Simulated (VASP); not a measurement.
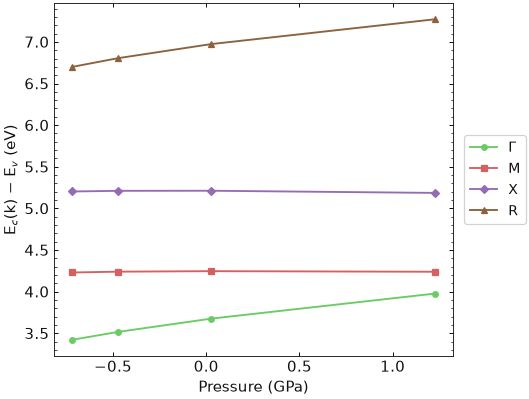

Lowest conduction level at each named k point, counted from the valence-band top at M.

System: CsCl-type CsI, space group Pm-3m (No. 221), 2 atoms in the cell. The cell is scaled uniformly. VASP 6.6.1; PBE, VASP PAW PBE potentials, release 64 (Cs_sv, I), no spin polarisation, no spin-orbit coupling, 6×6×6 k mesh, 520 eV cutoff.

Question: How does each level move from −0.7 GPa to 1.2 GPa?

Answer: Γ rises by 0.56 eV, M stays within 0.02 eV, X stays within 0.03 eV and R rises by 0.57 eV.

Question: What are the pressure coefficients?

Answer: Straight lines through the points have slopes of +280 at Γ, +3 at M, −11 at X and +287 at R (meV per GPa). The points bend away from straight lines by up to 0.03 eV, so these are means over the range.

Question: Which of these conduction levels is lowest, and does that change?

Answer: The lowest is the one at Γ, over the whole range, so among these points the gap stays indirect.

The values:
| pressure | Γ (eV) | M (eV) | X (eV) | R (eV) | volume (Å³/atom) |
| --- | --- | --- | --- | --- | --- |
| −0.7 GPa | 3.42 | 4.23 | 5.20 | 6.70 | 55.87 |
| −0.5 GPa | 3.52 | 4.24 | 5.21 | 6.80 | 53.84 |
| 0.0 GPa | 3.68 | 4.25 | 5.21 | 6.97 | 50.79 |
| 1.2 GPa | 3.98 | 4.24 | 5.19 | 7.27 | 46.22 |

Spin-orbit coupling is left out, which matters for Cs and I. LDA, GGA and most meta-GGA functionals understate gaps. The cell was derived from a database entry in an earlier step, so it needn't be the measured one.

Run times: 4 timed runs behind this (PBE single point; inputs of 2 atoms) took 9.8 to 24 s of wall time each, on one MPI rank of Intel Xeon 6975P-C (Granite Rapids) or Intel Xeon Platinum 8375C (Ice Lake). Launch command: `mpirun -np 1 vasp_std > vasp.out`. The hosts were shared with other jobs, which can slow a run.
